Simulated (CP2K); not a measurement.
Geometry relaxation of ZnO (part 3 of 4)

The same run, continued: ZnO (8 atoms in the cell); DFTB (self-consistent charges), tables shipped with the program (CP2K 2026.2); 5×5×5 k-mesh. The structure derives from a Materials Project entry. The geometry comes from this level: r2SCAN.

Geometry of the input (Å; fractional positions):
```
5.5131  0.0000  0.0000
-0.0000  5.5131  0.0000
0.0000  0.0000  3.2488
Zn 0.1818  0.1818  0.5000
Zn 0.8182  0.8182  0.5000
Zn 0.6818  0.3182  0.0000
Zn 0.3182  0.6818  0.0000
O  0.8175  0.1825  0.5000
O  0.1825  0.8175  0.5000
O  0.6825  0.6825  -0.0000
O  0.3175  0.3175  -0.0000
```

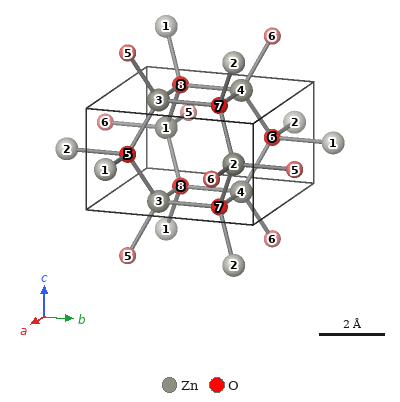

*The starting structure (ball-and-stick view of the cell of the calculation, seen slightly off an axis; neighbours outside the cell are drawn fainter; atoms are numbered from 1 in the order of the input). An atom can appear more than once, as a periodic image.*

**Log, continued**
```
 OPT| **************************************************************************
 OPT| Step number                                                             24
 OPT| Optimization method                                                   BFGS
 OPT| Total energy [hartree]                                      -31.0098423649
 OPT| Internal pressure [bar]                                    2497.0149146951
 OPT| Effective energy change [hartree]                            -0.0000005821
 OPT| Predicted energy change [hartree]                            -0.0000003520
 OPT| Scaling factor                                                0.0003364942
 OPT| Step size                                                     0.0008457494
 OPT| Trust radius                                                  0.4724315332
 OPT| Decrease in energy                                                     YES
 OPT| Used time [s]                                                        0.969
 OPT|
 OPT| Maximum step size                                             0.0008457494
 OPT| Convergence limit for maximum step size                       0.0030000000
 OPT| Maximum step size is converged                                         YES
 OPT|
 OPT| RMS step size                                                 0.0005553441
 OPT| Convergence limit for RMS step size                           0.0015000000
 OPT| RMS step size is converged                                             YES
 OPT|
 OPT| Maximum gradient                                              0.0009829879
 OPT| Convergence limit for maximum gradient                        0.0003000000
 OPT| Maximum gradient is converged                                           NO
 OPT|
 OPT| RMS gradient                                                  0.0002384671
 OPT| Convergence limit for RMS gradient                            0.0003000000
 OPT| RMS gradient is converged                                              YES
 OPT|
 OPT| Pressure deviation [bar]                                   2497.0149146951
 OPT| Pressure tolerance [bar]                                    300.0000000000
 OPT| Pressure is converged                                                   NO
 OPT| **************************************************************************
 OPT| Estimated peak process memory after this step [MiB]                    211

 --------------------------
 OPTIMIZATION STEP:     25
 --------------------------

 CELL| Volume [angstrom^3]:                                           112.224986
 CELL| Vector a [angstrom]:       5.717     0.000     0.000   |a| =     5.716664
 CELL| Vector b [angstrom]:       0.000     5.717     0.000   |b| =     5.716664
 CELL| Vector c [angstrom]:       0.000     0.000     3.434   |c| =     3.434031
 CELL| Angle (b,c), alpha [degree]:                                    90.000000
 CELL| Angle (a,c), beta  [degree]:                                    90.000000
 CELL| Angle (a,b), gamma [degree]:                                    90.000000
 CELL| Numerically orthorhombic:                                             YES
 CELL| Periodicity                                                           XYZ

 Extrapolation method: ASPC

 Number of electrons:                                                         72
 Number of occupied orbitals:                                                 36
 Number of molecular orbitals:                                                50

 Number of orbital functions:                                                 52
 Number of independent orbital functions:                                     52

 SCF WAVEFUNCTION OPTIMIZATION

  ------------------------------------------------------------------------------
     1 P_Mix/Diag. 0.30E+00    0.1     0.00013118       -31.0098427586 -3.10E+01
     2 P_Mix/Diag. 0.30E+00    0.1     0.00009125       -31.0098428039 -4.53E-08
     3 DIIS/Diag.  0.12E-09    0.1     0.00006367       -31.0098428356 -3.17E-08
     4 DIIS/Diag.  0.71E-11    0.1     0.00000091       -31.0098429095 -7.39E-08

  *** SCF run converged in     4 steps ***

  Core Hamiltonian energy:                                    -31.31279719908656
  Repulsive potential energy:                                   0.24176821936175
  Electronic energy:                                            0.06118607023333
  Dispersion energy:                                            0.00000000000000
  Electronic entropic energy:                                  -0.00000000000000
  Fermi energy:                                                -0.11861662718981

  Total energy:                                               -31.00984290949148
  Total energy (extrapolated to T->0):                        -31.00984290949148

 ENERGY| Total FORCE_EVAL ( QS ) energy [hartree]            -31.009842909489766

 FORCES| Atomic forces [hartree/bohr]
 FORCES|   Atom     x               y               z               |f|
 FORCES|      1 -7.66608459E-06 -7.66609913E-06 -7.12372042E-12   1.08414911E-05
 FORCES|      2  7.66611351E-06  7.66609804E-06 -1.00344342E-11   1.08415108E-05
 FORCES|      3 -7.66191587E-06  7.66194617E-06 -8.51512205E-12   1.08356068E-05
 FORCES|      4  7.66194492E-06 -7.66191510E-06 -9.97029128E-12   1.08356053E-05
 FORCES|      5  1.82718922E-05 -1.82719230E-05  8.45644255E-12   2.58403795E-05
 FORCES|      6 -1.82719273E-05  1.82718945E-05  9.93536075E-12   2.58403843E-05
 FORCES|      7 -1.82728319E-05 -1.82728227E-05  9.91014955E-12   2.58416801E-05
 FORCES|      8  1.82728090E-05  1.82728211E-05  7.34162224E-12   2.58416629E-05
 FORCES| Sum     6.07153217E-17  1.97324795E-17  7.12463045E-18
 FORCES| Total atomic force                                       6.42376945E-17

 STRESS| Analytical stress tensor [bar]
 STRESS|                        x                   y                   z
 STRESS|      x        1.56650637587E+03   2.54856187859E-03  -1.33575101248E-06
 STRESS|      y        2.54856187859E-03   1.56650637376E+03   2.04320552870E-06
 STRESS|      z       -1.33575101248E-06   2.04320552870E-06   1.30283029876E+03
 STRESS| 1/3 Trace                                             1.47861434946E+03
 STRESS| Determinant                                           3.19707027865E+09

 STRESS| Eigenvectors and eigenvalues of the analytical stress tensor [bar]
 STRESS|                        1                   2                   3
 STRESS| Eigenvalues   1.30283029876E+03   1.56650382625E+03   1.56650892338E+03
 STRESS|      x           0.000000005066     -0.706960128373      0.707253403591
 STRESS|      y          -0.000000007749      0.707253403591      0.706960128373
 STRESS|      z           1.000000000000      0.000000009062      0.000000001895

 SPGR STRESS| Symmetrized stress tensor [GPa]
 SPGR STRESS|                        x                   y                   z
 SPGR STRESS|      x        1.56650637482E-01   0.00000000000E+00   2.90113565147E-27
 SPGR STRESS|      y        0.00000000000E+00   1.56650637482E-01  -2.90113565147E-27
 SPGR STRESS|      z        2.90113565147E-27  -2.90113565147E-27   1.30283029876E-01
 SPGR STRESS| 1/3 Trace                                             1.47861434946E-01
 SPGR STRESS| Determinant                                           3.19707027866E-03

 SPGR STRESS| Eigenvectors and eigenvalues of the symmetrized stress tensor [GPa]
 SPGR STRESS|                        1                   2                   3
 SPGR STRESS| Eigenvalues   1.30283029876E-01   1.56650637482E-01   1.56650637482E-01
 SPGR STRESS|      x           0.000000000000      1.000000000000      0.000000000000
 SPGR STRESS|      y           0.000000000000      0.000000000000      1.000000000000
 SPGR STRESS|      z           1.000000000000      0.000000000000      0.000000000000

 OPT| **************************************************************************
 OPT| Step number                                                             25
 OPT| Optimization method                                                   BFGS
 OPT| Total energy [hartree]                                      -31.0098429095
 OPT| Internal pressure [bar]                                    1478.6143494628
 OPT| Effective energy change [hartree]                            -0.0000005446
 OPT| Predicted energy change [hartree]                            -0.0000004137
 OPT| Scaling factor                                                0.0003364942
 OPT| Step size                                                     0.0010126126
 OPT| Trust radius                                                  0.4724315332
 OPT| Decrease in energy                                                     YES
 OPT| Used time [s]                                                        0.700
 OPT|
 OPT| Maximum step size                                             0.0010126126
 OPT| Convergence limit for maximum step size                       0.0030000000
 OPT| Maximum step size is converged                                         YES
 OPT|
 OPT| RMS step size                                                 0.0007152490
 OPT| Convergence limit for RMS step size                           0.0015000000
 OPT| RMS step size is converged                                             YES
 OPT|
 OPT| Maximum gradient                                              0.0005167890
 OPT| Convergence limit for maximum gradient                        0.0003000000
 OPT| Maximum gradient is converged                                           NO
 OPT|
 OPT| RMS gradient                                                  0.0001352341
 OPT| Convergence limit for RMS gradient                            0.0003000000
 OPT| RMS gradient is converged                                              YES
 OPT|
 OPT| Pressure deviation [bar]                                   1478.6143494628
 OPT| Pressure tolerance [bar]                                    300.0000000000
 OPT| Pressure is converged                                                   NO
 OPT| **************************************************************************
 OPT| Estimated peak process memory after this step [MiB]                    211

 --------------------------
 OPTIMIZATION STEP:     26
 --------------------------

 CELL| Volume [angstrom^3]:                                           112.229331
 CELL| Vector a [angstrom]:       5.717     0.000     0.000   |a| =     5.716752
 CELL| Vector b [angstrom]:       0.000     5.717     0.000   |b| =     5.716752
 CELL| Vector c [angstrom]:       0.000     0.000     3.434   |c| =     3.434059
 CELL| Angle (b,c), alpha [degree]:                                    90.000000
 CELL| Angle (a,c), beta  [degree]:                                    90.000000
 CELL| Angle (a,b), gamma [degree]:                                    90.000000
 CELL| Numerically orthorhombic:                                             YES
 CELL| Periodicity                                                           XYZ

 Extrapolation method: ASPC

 Number of electrons:                                                         72
 Number of occupied orbitals:                                                 36
 Number of molecular orbitals:                                                50

 Number of orbital functions:                                                 52
 Number of independent orbital functions:                                     52

 SCF WAVEFUNCTION OPTIMIZATION

  ------------------------------------------------------------------------------
     1 P_Mix/Diag. 0.30E+00    0.1     0.00003075       -31.0098429895 -3.10E+01
     2 P_Mix/Diag. 0.30E+00    0.1     0.00002151       -31.0098429982 -8.70E-09
     3 DIIS/Diag.  0.16E-09    0.1     0.00001504       -31.0098430042 -6.04E-09
     4 DIIS/Diag.  0.17E-10    0.1     0.00000143       -31.0098430183 -1.41E-08
     5 DIIS/Diag.  0.11E-09    0.1     0.00000091       -31.0098430183  4.06E-12

  *** SCF run converged in     5 steps ***

  Core Hamiltonian energy:                                    -31.31278367818194
  Repulsive potential energy:                                   0.24175477807230
  Electronic energy:                                            0.06118588183544
  Dispersion energy:                                            0.00000000000000
  Electronic entropic energy:                                  -0.00000000000000
  Fermi energy:                                                -0.11864378811652

  Total energy:                                               -31.00984301827419
  Total energy (extrapolated to T->0):                        -31.00984301827419

 ENERGY| Total FORCE_EVAL ( QS ) energy [hartree]            -31.009843018278964

 FORCES| Atomic forces [hartree/bohr]
 FORCES|   Atom     x               y               z               |f|
 FORCES|      1 -6.50589842E-06 -6.50595097E-06 -3.27302348E-11   9.20076694E-06
 FORCES|      2  6.50598648E-06  6.50593372E-06 -3.09315073E-11   9.20081701E-06
 FORCES|      3 -6.50701591E-06  6.50712832E-06 -2.99933138E-11   9.20238964E-06
 FORCES|      4  6.50711937E-06 -6.50700892E-06 -3.34150946E-11   9.20237836E-06
 FORCES|      5  1.99939148E-06 -1.99949351E-06  2.96590338E-11   2.82763869E-06
 FORCES|      6 -1.99949216E-06  1.99939044E-06  3.27701746E-11   2.82763701E-06
 FORCES|      7 -1.99721346E-06 -1.99716724E-06  3.12949021E-11   2.82445368E-06
 FORCES|      8  1.99712262E-06  1.99716814E-06  3.33460551E-11   2.82439009E-06
 FORCES| Sum     2.23345648E-17 -1.04733930E-16  1.52048013E-17
 FORCES| Total atomic force                                       1.08162909E-16

 STRESS| Analytical stress tensor [bar]
 STRESS|                        x                   y                   z
 STRESS|      x        4.49053259761E+02  -1.09919505289E-03   1.73953892564E-07
 STRESS|      y       -1.09919505289E-03   4.49053262650E+02   1.92999268790E-06
 STRESS|      z        1.73953892564E-07   1.92999268790E-06   3.17165773852E+02
 STRESS| 1/3 Trace                                             4.05090765421E+02
 STRESS| Determinant                                           6.39561076568E+07

 STRESS| Eigenvectors and eigenvalues of the analytical stress tensor [bar]
 STRESS|                        1                   2                   3
 STRESS| Eigenvalues   3.17165773852E+02   4.49052162010E+02   4.49054360402E+02
 STRESS|      x          -0.000000001319      0.707571346189     -0.706641910767
 STRESS|      y          -0.000000014634      0.706641910767      0.707571346189
 STRESS|      z           1.000000000000      0.000000011274      0.000000009422

 SPGR STRESS| Symmetrized stress tensor [GPa]
 SPGR STRESS|                        x                   y                   z
 SPGR STRESS|      x        4.49053261206E-02   0.00000000000E+00   0.00000000000E+00
 SPGR STRESS|      y        0.00000000000E+00   4.49053261206E-02  -6.89019717225E-27
 SPGR STRESS|      z        0.00000000000E+00  -6.89019717225E-27   3.17165773852E-02
 SPGR STRESS| 1/3 Trace                                             4.05090765421E-02
 SPGR STRESS| Determinant                                           6.39561076572E-05

 SPGR STRESS| Eigenvectors and eigenvalues of the symmetrized stress tensor [GPa]
 SPGR STRESS|                        1                   2                   3
 SPGR STRESS| Eigenvalues   3.17165773852E-02   4.49053261206E-02   4.49053261206E-02
 SPGR STRESS|      x           0.000000000000      0.000000000000      1.000000000000
 SPGR STRESS|      y           0.000000000000      1.000000000000      0.000000000000
 SPGR STRESS|      z           1.000000000000      0.000000000000      0.000000000000

 OPT| **************************************************************************
 OPT| Step number                                                             26
 OPT| Optimization method                                                   BFGS
 OPT| Total energy [hartree]                                      -31.0098430183
 OPT| Internal pressure [bar]                                     405.0907654211
 OPT| Effective energy change [hartree]                            -0.0000001088
 OPT| Predicted energy change [hartree]                            -0.0000000891
 OPT| Scaling factor                                                0.0003364942
 OPT| Step size                                                     0.0002650703
 OPT| Trust radius                                                  0.4724315332
 OPT| Decrease in energy                                                     YES
 OPT| Used time [s]                                                        0.830
 OPT|
 OPT| Maximum step size                                             0.0002650703
 OPT| Convergence limit for maximum step size                       0.0030000000
 OPT| Maximum step size is converged                                         YES
 OPT|
 OPT| RMS step size                                                 0.0001680373
 OPT| Convergence limit for RMS step size                           0.0015000000
 OPT| RMS step size is converged                                             YES
 OPT|
 OPT| Maximum gradient                                              0.0001258129
 OPT| Convergence limit for maximum gradient                        0.0003000000
 OPT| Maximum gradient is converged                                          YES
 OPT|
 OPT| RMS gradient                                                  0.0000360891
 OPT| Convergence limit for RMS gradient                            0.0003000000
 OPT| RMS gradient is converged                                              YES
 OPT|
 OPT| Pressure deviation [bar]                                    405.0907654211
 OPT| Pressure tolerance [bar]                                    300.0000000000
 OPT| Pressure is converged                                                   NO
 OPT| **************************************************************************
 OPT| Estimated peak process memory after this step [MiB]                    211

 --------------------------
 OPTIMIZATION STEP:     27
 --------------------------

 CELL| Volume [angstrom^3]:                                           112.230828
 CELL| Vector a [angstrom]:       5.717     0.000     0.000   |a| =     5.716792
 CELL| Vector b [angstrom]:       0.000     5.717     0.000   |b| =     5.716792
 CELL| Vector c [angstrom]:       0.000     0.000     3.434   |c| =     3.434056
 CELL| Angle (b,c), alpha [degree]:                                    90.000000
 CELL| Angle (a,c), beta  [degree]:                                    90.000000
 CELL| Angle (a,b), gamma [degree]:                                    90.000000
 CELL| Numerically orthorhombic:                                             YES
 CELL| Periodicity                                                           XYZ
```

The CP2K run behind this (8 atoms in its input) took 34 s of wall time on 2 threads of Arm Neoverse V2. Command: `cp2k.psmp -i run.inp`. The host was shared, so the time is rough.
